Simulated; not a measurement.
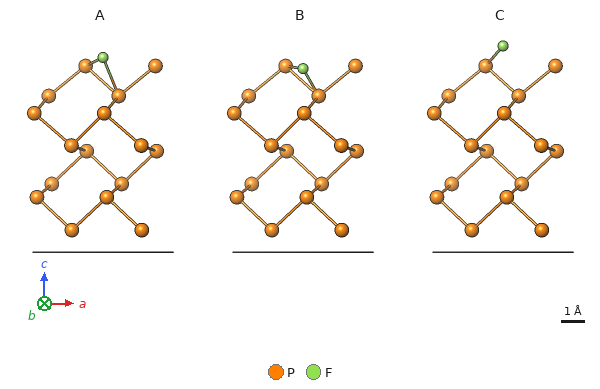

3 geometries from one constrained relaxation of a slab of composition P$_{16}$F (cut from the Cmce phase), in shuffled order. Style: ball-and-stick. Shown: the cell of the calculation, outlined in the plane, without the vacuum (origin shifted), along the b axis.

Case: F over the place (1/4, 3/4) of the surface cell, its height relaxed. The slab is the (0 0 1) face of P with F on it. 16 atoms are held fixed.

Theory: DFT PBE+D3(BJ), scalar-relativistic, plane waves, PAW. Set-up: plane-wave cutoff 420 eV; k-point mesh 5 × 6 × 1; occupations gaussian; smearing width 0.1 eV; no spin polarisation; dipole correction; atoms relaxed in a fixed cell; force threshold 0.02 eV/Å; at most 25 steps.

### Order the frames from highest to lowest energy.

B, A, C. They are steps 0, 3, 7, at +2.474 eV per cell of the calculation, +0.637 eV per cell of the calculation relative to the last. The atom that moves furthest is the F atom (1.03 Å along the normal (+c)). P stays in place. The lattice vectors keep their values. Near-neighbour distances that change, for instance: F–P 1.649 → 2.513 Å, F–P 1.786 → 2.000 Å. Near contacts open: F–P (1.65 → 2.51 Å). Bond angles that change, for instance: P–P–F 114.0° → 133.3°. Over 6 accepted moves (7 points after the start) the energy falls by 2.474 eV per cell of the calculation. Largest force component left free by the constraints: 5.5 eV/Å at the start, 0.018 eV/Å at the end. 1 step only repeated the SCF at the same geometry.

Limits of the set-up: the cell has an odd number of electrons but was run without spin polarisation; the periodic images lie only 5.4 Å apart, so the values are limited by the cell's size.

Cost: the PBE+D3(BJ) relaxation behind this (17 atoms in its input) took 7 min of wall time on 2 threads of Arm Neoverse V2, with a peak memory of 1.5 GiB. Launch command: `dft run input.yaml --threads 2 --pin off --max-ram 5120MiB --backend cpu --events-out ev --progress --plain --runs-dir out`. The host was shared, and the program was a development build.
